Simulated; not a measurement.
Band-structure calculation, with input and output: BaS

- system: BaS (Fm-3m, 2 atoms in the cell)
- method: DFT, PBE, all-electron LAPW, scalar-relativistic, no spin polarisation

The structure derives from an entry of the Crystallography Open Database. Its volume is 1.02 times that of the source entry. It belongs to a series of runs on one base structure; here: volume scaled by 1.02. Figures and captions count atoms from 1; the log counts them from 0 in places.

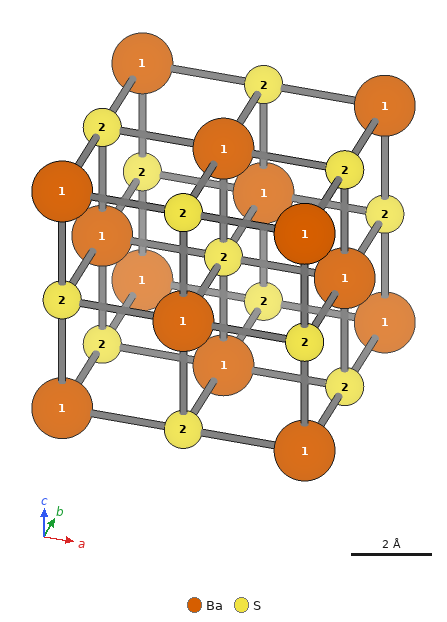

Figure 1. The structure as given in the input (ball-and-stick view of the cell 4 times as large as that of the calculation, set on its symmetry axes, seen at an oblique angle; atoms are numbered from 1 in the order of the input).

Summary:

| quantity | value |
| --- | --- |
| outcome | converged |
| space group (tolerance 0.01 Å) | Fm-3m (225) |
| electrons in bands | 42 |
| free energy | −232239.2206 eV |
| Fermi energy | 8.725 eV |
| gap on the k-point mesh | 2.23 eV |
| pressure | −0.03 GPa |
| largest force (length of the vector) | under 0.001 eV/Å |
| hardware | 1 thread of Arm Neoverse V1, 24 GiB of memory available, shared host |
| wall time | 11 s |
| peak memory | 0.29 GiB |

Input:
```yaml
crystal:
  lattice:
    - [0.0, 3.2149012787, 3.2149012787]
    - [3.2149012787, 0.0, 3.2149012787]
    - [3.2149012787, 3.2149012787, 0.0]
  atoms:
    - { symbol: Ba, position: [0.0, 0.0, 0.0] }
    - { symbol: S, position: [0.5, 0.5, 0.5] }
kpoints:
  mp_grid: { grid: [8, 8, 8] }
  band_path:
    path:
      - [0.0, 0.0, 0.0]
      - [0.5, 0.0, 0.5]
      - [0.625, 0.25, 0.625]
      - [0.375, 0.375, 0.75]
      - [0.0, 0.0, 0.0]
      - [0.5, 0.5, 0.5]
      - [0.5, 0.25, 0.75]
      - [0.5, 0.0, 0.5]
    npoints: 5
scf:
  occupations: { method: fermi_dirac, width: 0.02 }
hamiltonian:
  xc: pbe
  pseudopotentials: { kind: all_electron, lapw: { basis_error: 0.00025 } }
output:
  forces: true
  stress: true
  eigenvalues: true
```

Run as:
```bash
dft run input.yaml --threads 1 --pin off --max-ram 3072MiB --backend cpu --events-out ev --progress --plain --runs-dir out
```

What the program printed:
```
LAPW: plane waves up to 6.428 Å⁻¹, error target 2.5e-4 eV per atom; small_component_spin mean_spin; S in spheres of 1.529 Å, 14 of its electrons in bands, Dirac shells []; Ba in spheres of 1.686 Å, 28 of its electrons in bands, Dirac shells [] (how accurate: hamiltonian.pseudopotentials.lapw.basis_error, Limitations)
Engine: dft, aarch64-unknown-linux-gnu
Pseudopotentials: kind: all_electron
Pseudopotential: Ba, LAPW, valence charge 28, lapw/all_electron/scalar/gaussian/Ba, Koelling and Harmon's equation, gaussian nucleus
Pseudopotential: S, LAPW, valence charge 14, lapw/all_electron/scalar/gaussian/S, Koelling and Harmon's equation, gaussian nucleus
Functional definition: PBE
  parameter kappa = 0.804
  parameter beta = 0.06672455060314922
  exchange = pbe_x(kappa = kappa, mu = beta*pi^2/3)
  correlation = pbe_c(beta = beta)
Crystal: 2 atoms, lattice volume = 66.456 Å³
Basis set: ecut = 157.42511060879897 eV, 307 PW (Γ), exchange–correlation at level 2
Bands: 26, of which v1, the nominal top of the filled ones, is band 21 counted from 1 (20 counted from 0)
Symmetry: 48 space group operations
Space group: Fm-3m (ITA 225), of the structure as read, at distance tolerance 4.1e-5 Å
k-points: 29 of 512
Non-local potential: Ba, projectors of the file, none
Non-local potential: S, projectors of the file, none
Initial density: superposition of atomic densities (chi_scale 0.1, normalization cell, long waves kept (reshape's long-wave potential 0.00 eV rms))
Initial wavefunctions: plane waves of lowest kinetic energy (no species holds an atomic orbital)
Functional: x = pbe(κ = 0.804, μ = 0.2195149727645171), c = pbe(β = 0.06672455060314922)
iter 1 solved again at ethr=2.89e-3 eV; its pass at ethr=1.00e-1 eV (dr2=1.21e0 eV) is discarded
SCF iter   1: F=—  HF=-232239.664488 eV  |F-HF|=—  |Δ(HF+E_count)|=         —  Δρ=2.74e-2  dr2=1.21e0  ethr=2.89e-3  ⟨swp⟩=2.0  Hψ=4848  notcnv=0
preconditioner: auto → none  [insulator: Δε(μ)=3.207 eV  Ē_g=12.580 eV  σ=0.020 eV  W_gap=1.00  n_scr=14 (ndim 8)  ℏωp=17.0 eV  f_vac=0.000  D(μ)=0.00/eV (n_scr^D=0)  ε∞_Penn≈2.8]
iter 2 solved again at ethr=7.21e-5 eV; its pass at ethr=2.88e-3 eV (dr2=3.03e-2 eV) is discarded
SCF iter   2: F=—  HF=-232239.260259 eV  |F-HF|=—  |Δ(HF+E_count)|=   4.04e-1  Δρ=5.71e-3  dr2=3.04e-2  ethr=7.21e-5  ⟨swp⟩=2.3  Hψ=4319  notcnv=0  defer=1
SCF iter   3: F=—  HF=-232239.207885 eV  |F-HF|=—  |Δ(HF+E_count)|=   5.24e-2  Δρ=4.81e-3  dr2=3.42e-2  ethr=7.21e-5  ⟨swp⟩=3.2  Hψ=2824  notcnv=0
SCF iter   4: F=—  HF=-232239.219685 eV  |F-HF|=—  |Δ(HF+E_count)|=         —  Δρ=9.08e-4  dr2=1.11e-3  ethr=7.21e-5  ⟨swp⟩=2.8  Hψ=2610  notcnv=0
the basis was enlarged: its passes take 536.6 KiB over the memory plan, 1 of 1 planned eigensolver slots
SCF iter   5: F=—  HF=-232239.220586 eV  |F-HF|=—  |Δ(HF+E_count)|=   9.02e-4  Δρ=1.58e-4  dr2=2.90e-5  ethr=2.63e-6  ⟨swp⟩=3.0  Hψ=2653  notcnv=0
SCF iter   6: F=—  HF=-232239.220647 eV  |F-HF|=—  |Δ(HF+E_count)|=   6.09e-5  Δρ=2.25e-5  dr2=4.99e-7  ethr=6.91e-8  ⟨swp⟩=3.0  Hψ=2615  notcnv=0
SCF iter   7: F=-232239.220649 eV  HF=-232239.220649 eV  |F-HF|=4.78e-8  |Δ(HF+E_count)|=   1.81e-6  Δρ=3.54e-6  dr2=8.45e-9  ethr=1.19e-9  ⟨swp⟩=3.0  Hψ=2647  notcnv=0
SCF 1 converged in 7 iterations: F = -232239.220649 eV  dr2 = 8.45e-9
NSCF: frozen V_eff on 36 k-points
SCF converged after 7 iterations
Free energy (F): -232239.220649 eV
Harris-Foulkes:  -232239.220649 eV  (|F-HF|=4.78e-8)
Internal energy: -232239.220649 eV  (E = F + TS)
E sigma→0 (E₀):  -232239.220649 eV
Fermi energy:    8.725012 eV
--- Per-component energies (eV) ---
  E_band       = -3445.561866
  E_kinetic    = 246790.443440
  E_xc         = -6093.154412
  E_electrostatic = -472936.509677  (all electrons and nuclei)
  E_smearing   = -0.000000  (= −TS)
  E_closure    = 0.000000  (closes the sum)
  E_atoms      = -232228.982511  (free atoms, spherical and without spin; not in F)
  Σ components = -232239.220649   (vs F -232239.220649, Δ=0.00e0)
  Basis errors (estimates in eV, not in F): energy 1.4e-4 per atom: plane waves 1.3e-4 (6.4e-5 summed), levels above the bands 4.1e-84, relativity 2.3e-9, radial functions 1.2e-5, core shells 6.0e-12; eigenvalues (radial functions only) 1.1e-6; not estimated: angular momenta, meshes, grids; target (lapw.basis_error) 2.5e-4; muffin-tin radii S 1.529 Å, Ba 1.686 Å
--- Forces (eV/Å), atoms counted from 1 ---
  atom   1  Ba    -0.00000000     0.00000000     0.00000000
  atom   2  S      0.00000000     0.00000000     0.00000000
  max |Σ_I F_I| component: 9.53e-31 eV/Å
--- Stress (GPa, compression-positive) ---
       -0.027495       0.000000       0.000000
        0.000000      -0.027495      -0.000000
        0.000000      -0.000000      -0.027495
  P = ⅓ Tr σ = -0.0275 GPa (-0.275 kbar)
--- Band table (eV; the first three rows and the last of 29) ---
  k-point 0: bands = ["-228.2862", "-195.4764", "-165.4056", "-165.4056", "-165.4056", "-140.2487", "-140.2487", "-140.2487", "-74.1889", "-74.1889", "-74.1889", "-74.1811", "-74.1811", "-18.4024", "-3.4643", "-3.4643", "-3.4643", "-2.6567", "7.6062", "7.6062", "7.6062", "11.1953", "11.5655", "11.5655", "11.5655", "12.4666"]
  k-point 1: bands = ["-228.2862", "-195.4764", "-165.4056", "-165.4056", "-165.4056", "-140.2487", "-140.2487", "-140.2487", "-74.1889", "-74.1889", "-74.1889", "-74.1811", "-74.1811", "-18.3965", "-3.7417", "-3.4696", "-3.4696", "-2.3669", "7.2260", "7.4216", "7.4216", "11.5221", "11.7809", "11.7809", "11.7943", "12.8788"]
  k-point 2: bands = ["-228.2862", "-195.4764", "-165.4056", "-165.4056", "-165.4056", "-140.2487", "-140.2487", "-140.2487", "-74.1889", "-74.1889", "-74.1889", "-74.1811", "-74.1811", "-18.3822", "-4.1463", "-3.4825", "-3.4825", "-1.9311", "6.5325", "7.0485", "7.0485", "11.7138", "12.3874", "12.3874", "12.9546", "13.9208"]
  k-point 28: bands = ["-228.2862", "-195.4764", "-165.4056", "-165.4056", "-165.4056", "-140.2487", "-140.2487", "-140.2487", "-74.1889", "-74.1889", "-74.1889", "-74.1811", "-74.1811", "-18.3494", "-3.9605", "-3.7823", "-3.7823", "-2.0654", "6.5768", "7.1700", "7.1700", "11.8846", "11.8846", "13.8710", "14.4386", "15.1223"]
```

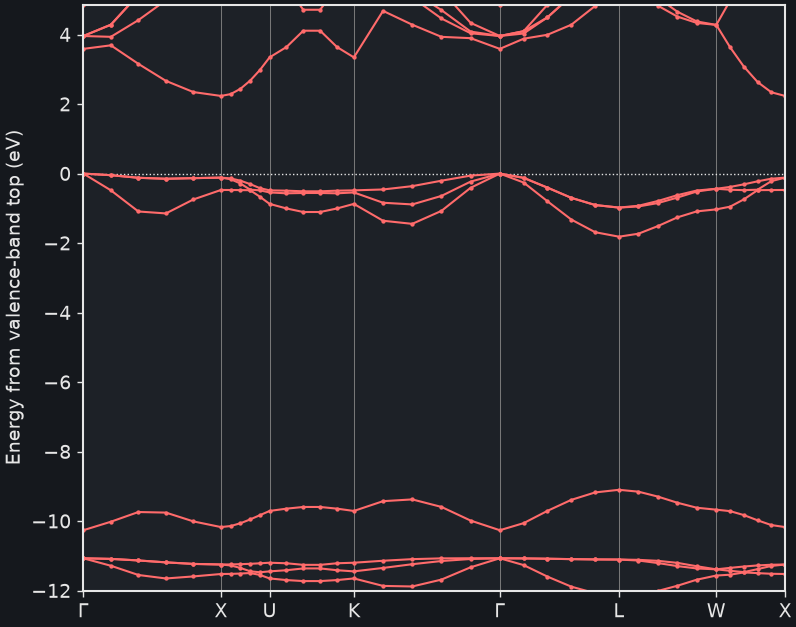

Figure 2. Band structure along Γ–X–U–K–Γ–L–W–X, with energies from the valence-band top. There is a gap of 2.23 eV on this path, indirect, from Γ to X.
